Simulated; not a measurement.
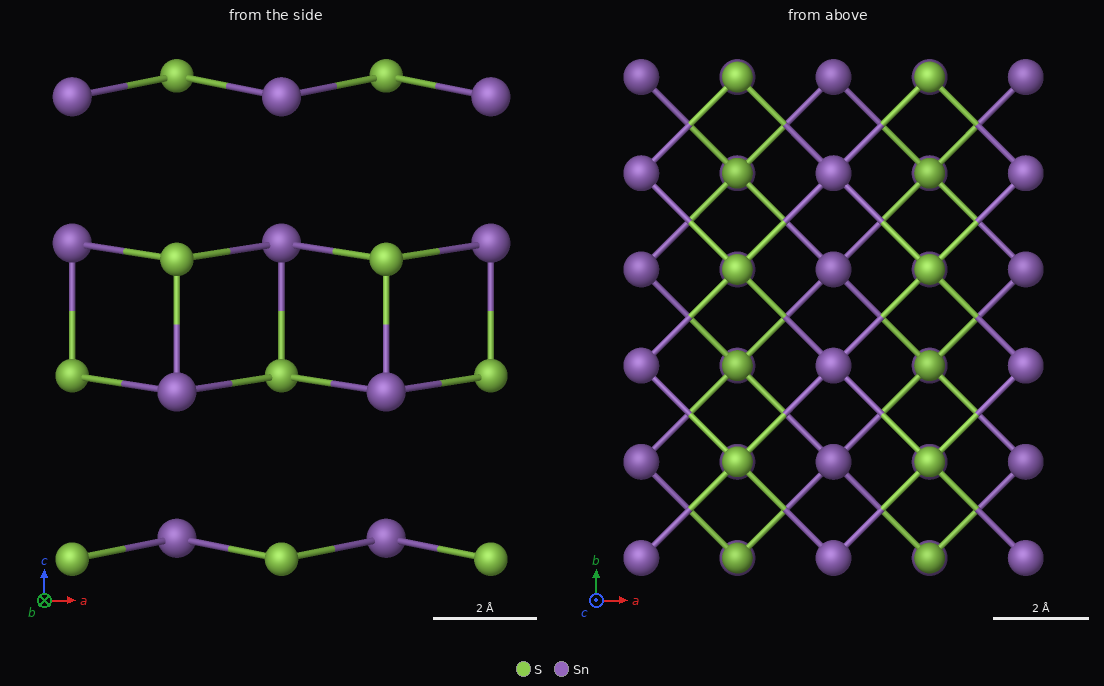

A ball-and-stick picture of a periodic slab, seen from the side and from above. The surface normal points up in side views; the vacuum is left out. 2×3 cells are drawn in the plane, with atoms at the edges repeated.

The cell holds 4 Sn, 4 S. The slab was cut from bulk SnS (Cmcm).

Question: What is the slab's thickness, atom centre to atom centre?

Answer: About 9 Å from the lowest to the highest atom.

Question: On which plane does the slab lie?

Answer: (0 1 0).

Results below were computed with DFT r2SCAN, scalar-relativistic, plane waves, PAW; the settings were 500 eV cutoff, k-point mesh 9×9×1, Gaussian smearing of 0.05 eV, no spin polarisation.

Question: How do the band edges align with the vacuum level on the upper side?

Answer: The valence edge lies 4.96 eV below it (ionisation potential) and the conduction edge 4.78 eV (electron affinity). These are Kohn-Sham band edges, only estimates of the true removal and addition energies, and on cut faces they can belong to dangling-bond states in place of the bulk bands.

Origin of the cell: a structure based on an entry of the Crystallography Open Database, from which, or from its relaxed cell, a slab was cut. The atoms were relaxed in a fixed cell with DFT r2SCAN, scalar-relativistic, plane waves, PAW.

The r2SCAN relaxation behind this (8 atoms in its input) took 5.4 min of wall time on one thread (processor not recorded). The program was a development build.
